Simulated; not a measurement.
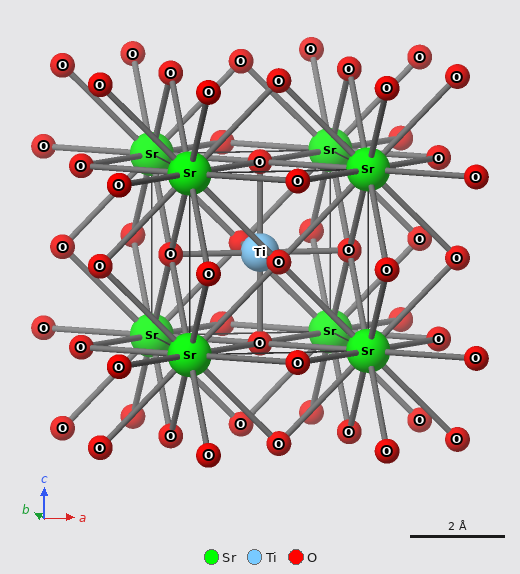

This is crystalline SrTiO3 (built on the database structure type) at its r2SCAN-relaxed geometry. The picture is a ball-and-stick view of the cell of the calculation, seen slightly off an axis.

Theory: DFT, r2SCAN, plane waves, PAW. Settings: plane-wave cutoff 500 eV; k-point mesh 6 × 6 × 6; occupations fixed; no spin polarisation.

Now this is done to it. The cell is strained by +3.4 % along c and −4.8 % across it (volume −6.3 %). The atoms and the free axis were relaxed with r2SCAN under that strain, and this is a single point on that geometry.

Input
```yaml
crystal:
  lattice:
    - [3.7189319457, 0.0, 0.0]
    - [0.0, 3.7189319457, 0.0]
    - [0.0, 0.0, 4.0390970982]
  atoms:
    - { symbol: Sr, position: [0.0, 0.0, 0.0] }
    - { symbol: Ti, position: [0.5, 0.5, 0.5] }
    - { symbol: O, position: [0.5, 0.0, 0.5] }
    - { symbol: O, position: [0.5, 0.5, 0.0] }
    - { symbol: O, position: [0.0, 0.5, 0.5] }
kpoints:
  mp_grid: { grid: [6, 6, 6] }
  band_path:
    path: [[0.0, 0.0, 0.0], [0.0, 0.5, 0.0], [0.5, 0.5, 0.0], [0.5, 0.5, 0.5]]
    npoints: 1
hamiltonian:
  xc: r2scan
scf:
  occupations: { method: fixed }
  n_extra_bands: 5
output:
  forces: true
  stress: true
  eigenvalues: true
  write_density: true
  write_potential: true
  elf: true
  volumetric_format: npy
```

Launched with:
```bash
dft run input.yaml --threads 4 --pin off --max-ram 5529MiB --backend cpu --events-out ev --progress --plain --runs-dir out
```

> What does the calculation give for the changed structure?

Near-neighbour distances before and after: O–Sr 2.763 → 2.630 to 2.745 Å, O–Ti 1.953 → 1.859 to 2.020 Å. The space group (tolerance 0.01 Å) goes from Pm-3m (No. 221) to P4/mmm (No. 123). Energy change: +80.5 meV per atom. The pressure goes from 0.0 to 16.6 GPa. The principal stresses (compression positive) are 0.0 GPa along c and 24.9 GPa across it. All forces vanish by symmetry. The band gap: 2.26 eV before, 2.22 eV after.

The changed structure in the same view:

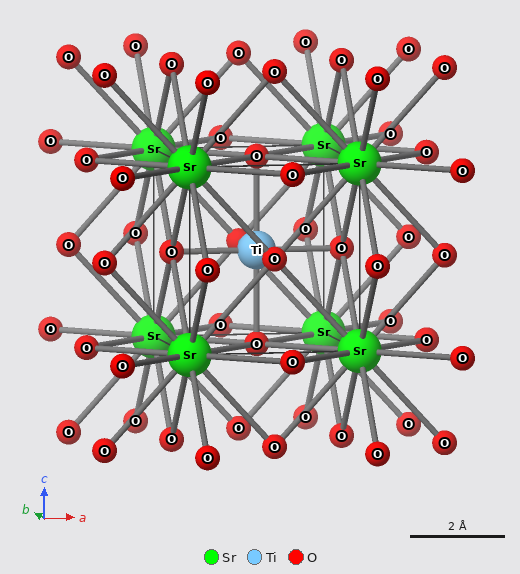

Time and hardware: of two timed runs behind this (r2SCAN single point; inputs of 5 atoms), the shorter took 2.3 s of wall time and the longer 3.9 s, on 4 threads of Arm Neoverse V1. The hosts were shared, so the times are rough. The program was a development build.
